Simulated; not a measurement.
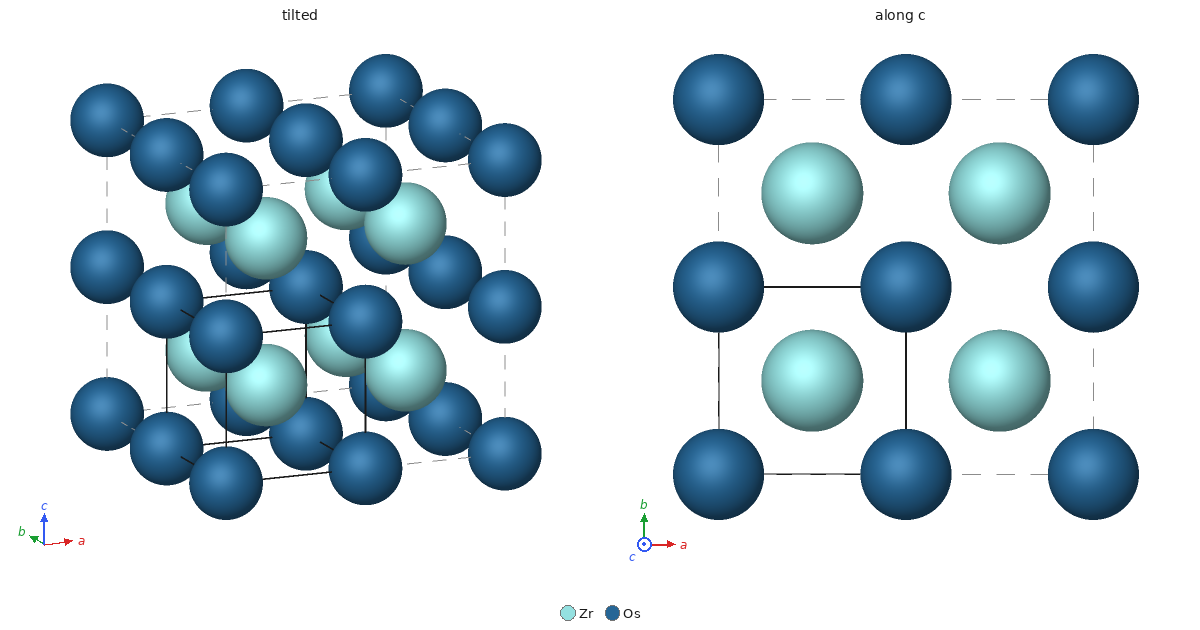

The figure gives a spheres-only picture of the atoms, viewed slightly off an axis and along the c axis. The drawing covers 2×2×2 cells, and the solid lines enclose one conventional unit cell.

Formula: ZrOs. The lattice is primitive cubic and the space group Pm-3m (No. 221). The structure type is caesium chloride (CsCl, B2) type. The cell has 2 atoms, namely 1 Zr, 1 Os. The coordination shell of Zr holds eight Os in a cubic arrangement. Os sits among eight Zr in a cubic arrangement. Some metal-metal contacts may not be counted.

Its origin is a structure based on an entry of the Crystallography Open Database. The cell was then strained or its atoms displaced on purpose. The program was used for an electronic-structure calculation on it.

At this level of theory the cell isn't at rest (compressed, at 15 GPa), so its distances can differ from those at equilibrium, the more so the softer the solid.

Timing: the PBE single point behind this (2 atoms in its input) needed 2.3 s on one thread (processor not recorded). Command: `dft run input.yaml --threads 1 --pin off --max-ram 2560MiB --backend cpu --events-out ev --progress --plain --runs-dir out`. The program was a development build.
